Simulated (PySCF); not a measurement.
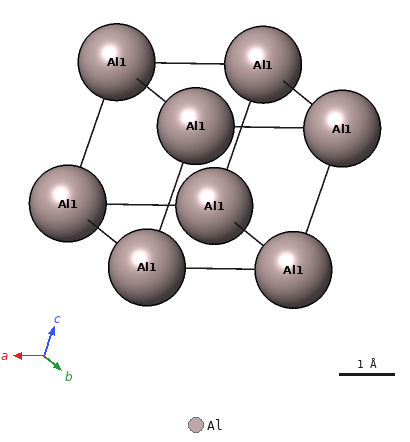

*The structure (spheres-only view of the cell of the calculation, seen at an oblique angle; atoms are numbered from 1 in the order of the input).*

Al: converge calculation

Al (Im-3m, 1 atom in the cell), computed with Hartree-Fock of a periodic cell in Gaussian orbitals, HF, cc-pvdz (all-electron), no spin polarisation (PySCF 2.14.0).

The structure derives from a Materials Project entry. It belongs to a series of runs on one base structure; here: basis = cc-pvdz (all-electron).

**Log**
```
UserWarning: Electron number 13 and spin 0 are not consistent in cell

  warnings.warn('Electron number %d and spin %d are not consistent '
Discarded 2 diffused primitive functions, 0 contracted functions

******** <class 'pyscf.pbc.df.df.GDF'> ********
auxbasis = cc-pvdz-jkfit
exp_to_discard = 0.1
len(kpts) = 8
Drop 1 primitive fitting functions
make aux basis, num shells = 35, num cGTOs = 111
auxcell.rcut 17.985437186023905

******** <class 'pyscf.pbc.df.rsdf_builder._RSGDFBuilder'> ********
mesh = [7 7 7] (343 PWs)
ke_cutoff = 6.549279413423072
omega = 0.32016148175800424
exclude_d_aux = True
exclude_dd_block = True
j2c_eig_always = False
has_long_range = True

******** <class 'pyscf.pbc.scf.smearing.SmearingKRHF'> ********
method = SmearingKRHF
initial guess = minao
damping factor = 0
level_shift factor = 0
DIIS = <class 'pyscf.scf.diis.CDIIS'>
diis_start_cycle = 1
diis_space = 8
diis_damp = 0
SCF conv_tol = 1e-07
SCF conv_tol_grad = None
SCF max_cycles = 60
direct_scf = True
direct_scf_tol = 1e-13

******** PBC SCF flags ********
N kpts = 8
Exchange divergence treatment (exxdiv) = ewald
    madelung (= occupied orbital energy shift) = 0.3025667400088412
    Total energy shift due to Ewald probe charge = -1/2 * Nelec*madelung = -1.96668381006
Smearing method = fermi
DF object = <pyscf.pbc.df.df.GDF object>
Set gradient conv threshold to 0.000316228

******** <class 'pyscf.pbc.df.rsdf_builder._RSNucBuilder'> ********
mesh = [11 11 11] (1331 PWs)
ke_cutoff = 18.192442815064087
omega = 0.5358260875761957
exclude_d_aux = False
exclude_dd_block = True
j2c_eig_always = False
has_long_range = True
init E= -244.947854772649
    sigma = 0.00183747  Optimized mu = 0.304953214862  entropy = 0.675841813299
    Total E(T) = -241.972519685374  Free energy = -241.973761524431  E0 = -241.973140604903
cycle= 1 E= -241.972519685374  delta_E= 2.98  |g|= 0.354  |ddm|= 3.84
    sigma = 0.00183747  Optimized mu = 0.131888966732  entropy = 0.675843226406
    Total E(T) = -241.981285082979  Free energy = -241.982526924632  E0 = -241.981906003805
cycle= 2 E= -241.981285082979  delta_E= -0.00877  |g|= 0.0424  |ddm|= 0.606
    sigma = 0.00183747  Optimized mu = 0.130200822002  entropy = 0.675851427785
    Total E(T) = -241.98180031724  Free energy = -241.983042173963  E0 = -241.982421245602
cycle= 3 E= -241.98180031724  delta_E= -0.000515  |g|= 0.0108  |ddm|= 0.187
    sigma = 0.00183747  Optimized mu = 0.129395853366  entropy = 0.675862466025
    Total E(T) = -241.981842693757  Free energy = -241.983084570762  E0 = -241.98246363226
cycle= 4 E= -241.981842693757  delta_E= -4.24e-05  |g|= 0.000352  |ddm|= 0.0662
    sigma = 0.00183747  Optimized mu = 0.129387060098  entropy = 0.675863160504
    Total E(T) = -241.981842728718  Free energy = -241.983084607  E0 = -241.982463667859
cycle= 5 E= -241.981842728718  delta_E= -3.5e-08  |g|= 3.93e-05  |ddm|= 0.0013
    sigma = 0.00183747  Optimized mu = 0.129386401059  entropy = 0.675863127182
    Total E(T) = -241.98184272915  Free energy = -241.98308460737  E0 = -241.98246366826
```

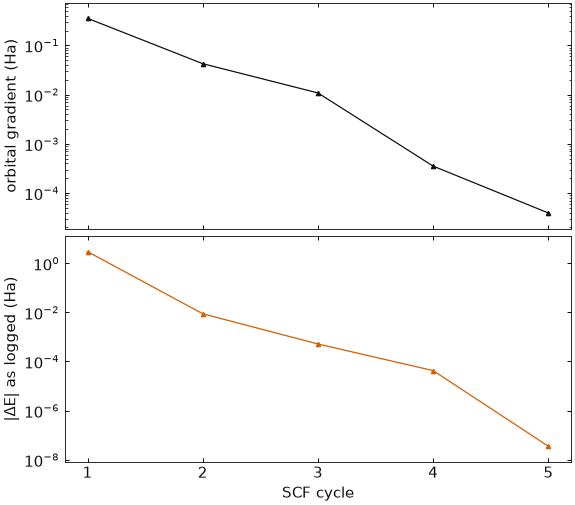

*Convergence of the self-consistent field: orbital gradient and size of the energy change against the SCF cycle.*

The residual falls at every step.

```
Extra cycle  E= -241.98184272915  delta_E= -4.31e-10  |g|= 8.78e-06  |ddm|= 0.000155
converged SCF energy = -241.98184272915
levels (eV)
k  0.0000  0.0000  0.0000   -1576.078 -118.056 -72.096 -72.096 -72.096 -7.578 31.901 31.901 31.901 33.018 33.018 33.018
k  0.0000 -0.0000  0.5000   -1576.078 -118.057 -72.130 -72.107 -72.094 2.834 3.440 25.240 25.449 29.122 29.152 40.739
k  0.0000  0.5000  0.0000   -1576.078 -118.057 -72.130 -72.107 -72.094 2.834 3.440 25.240 25.449 29.122 29.152 40.739
k -0.0000  0.5000  0.5000   -1576.078 -118.057 -72.130 -72.107 -72.094 2.834 3.440 25.240 25.449 29.122 29.152 40.739
k  0.5000 -0.0000 -0.0000   -1576.078 -118.057 -72.130 -72.107 -72.094 2.834 3.440 25.240 25.449 29.122 29.152 40.739
k  0.5000 -0.0000  0.5000   -1576.078 -118.057 -72.130 -72.107 -72.094 2.834 3.440 25.240 25.449 29.122 29.152 40.739
k  0.5000  0.5000 -0.0000   -1576.078 -118.057 -72.130 -72.107 -72.094 2.834 3.440 25.240 25.449 29.122 29.152 40.739
k  0.5000  0.5000  0.5000   -1576.078 -118.053 -72.121 -72.121 -72.121 17.409 17.409 17.409 18.828 18.828 22.131 46.099
Mulliken charges [-0.]
 ** Mulliken pop on meta-lowdin orthogonal AOs **
 ** Mulliken pop  **
pop of  0 Al 1s           1.99999
pop of  0 Al 2s           1.99995
pop of  0 Al 3s           1.64874
pop of  0 Al 2px          1.99996
pop of  0 Al 2py          1.99996
pop of  0 Al 2pz          1.99996
pop of  0 Al 3px          0.41671
pop of  0 Al 3py          0.41671
pop of  0 Al 3pz          0.41672
pop of  0 Al 3dxy         0.01947
pop of  0 Al 3dyz         0.01947
pop of  0 Al 3dz^2        0.02145
pop of  0 Al 3dxz         0.01947
pop of  0 Al 3dx2-y2      0.02145
 ** Mulliken atomic charges  **
charge of    0Al =      0.00000
```

The run was set up as follows.

**Input**
```python
import json
import numpy as np
from pyscf.pbc import gto, scf, dft, df

cell = gto.Cell()
cell.basis = 'cc-pvdz'
cell.fromfile('Al.xyz')
cell.exp_to_discard = 0.1
cell.precision = 1e-08
cell.max_memory = 2940  # MB
cell.verbose = 4
cell.build()

res = {}
kpts = cell.make_kpts([2, 2, 2])
mf = scf.KRHF(cell, kpts, exxdiv='ewald')
mf = mf.density_fit()
mf.with_df._cderi_to_save = 'cderi.h5'
mf.with_df.build(j_only=False)
mf = mf.smearing(sigma=0.00183747, method='fermi')  # hartree
mf.conv_tol = 1e-07
mf.max_cycle = 60

mf.kernel()
res.update(converged=bool(mf.converged), e_tot=mf.e_tot, nelec=cell.nelectron, nao=cell.nao, mesh=list(map(int, cell.mesh)), a=cell.lattice_vectors().tolist(), coords=cell.atom_coords().tolist(),
           mo_energy=[np.real(x).tolist() for x in mf.mo_energy], mo_occ=[np.real(x).tolist() for x in mf.mo_occ])
res.update(e_free=mf.e_free, e_zero=mf.e_zero)
res.update(kpts=cell.get_scaled_kpts(kpts).tolist())
res['parts'] = {k: float(np.real(v)) for k, v in mf.scf_summary.items() if np.isscalar(v)}
json.dump(res, open('results.json', 'w'))
if not mf.converged:
    raise SystemExit('SCF not converged')

print('levels (eV)')
for i, kp in enumerate(res['kpts'][:40]):
    print('k %7.4f %7.4f %7.4f  ' % tuple(kp), ' '.join('%.3f' % (x * 27.211386) for x in res['mo_energy'][i][:12]))

# Mulliken populations
dm, s = np.asarray(mf.make_rdm1()), np.asarray(mf.get_ovlp())
sites = cell.aoslice_by_atom()[:, 2:]
tot = np.einsum('kij,kji->i', dm, s).real / len(kpts)
res['mulliken'] = [cell.atom_charge(i) - tot[a0:a1].sum() for i, (a0, a1) in enumerate(sites)]
print('Mulliken charges', np.round(res['mulliken'], 5))
res['meta_lowdin'] = mf.mulliken_meta()[1].tolist()
res['done'] = True
json.dump(res, open('results.json', 'w'))
```

**File Al.xyz**
```
1
Lattice="-1.5912186900 1.5912186900 1.5912186900 1.5912186900 -1.5912186900 1.5912186900 1.5912186900 1.5912186900 -1.5912186900" Properties=species:S:1:pos:R:3 pbc="T T T"
Al     0.0000000000      0.0000000000      0.0000000000
```

Launched with:
```bash
OMP_NUM_THREADS=2 python -u run.py > log
```

**Summary**

| quantity | value |
| --- | --- |
| outcome | converged |
| space group (tolerance 0.01 Å) | Im-3m (229) |
| electrons in bands | 13 |
| free energy | −6584.6952 eV |
| total energy | −6584.6614 eV |
| Fermi energy of the self-consistent step | 3.521 eV |
| gap on the k-point mesh | none (metallic) |
| hardware | 2 threads of Arm Neoverse V2, 24 GiB of memory available, shared host |
| wall time | 5.5 s (CPU time 9.4 s) |
| peak memory | 0.15 GiB |

**Remarks**

Points of doubt noted for this run: coarse mesh; diffuse functions discarded in a metal; mesh coarse for exact exchange; primitives cut out of contractions. The k-point mesh may be coarse for a cell of this size, so the results may not be converged.
